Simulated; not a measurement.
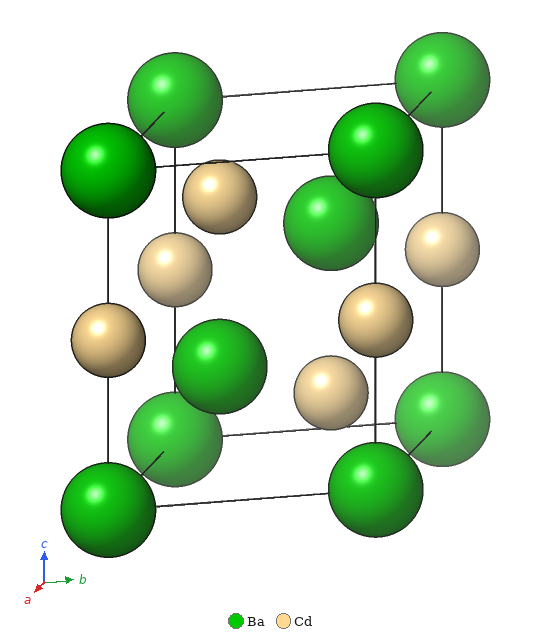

Crystal structure, spheres-only style, seen slightly off an axis. Lines trace the edges of the conventional unit cell.

- The material is BaCd.
- The atoms follow space group R-3m (No. 166); the Bravais lattice is rhombohedral (trigonal R).
- The cell has 6 atoms, namely 3 Ba, 3 Cd.
- Ba is linked to eight Cd in a cubic arrangement. Around each Cd lie eight Ba in a cubic arrangement.

The structure comes from a structure listed in the Materials Project. The cell was then strained or its atoms displaced on purpose. It went into a calculation with the program.

Cost: the PBE single point behind this (2 atoms in its input) took 3.7 s of wall time on one thread (processor not recorded). The program was a development build.
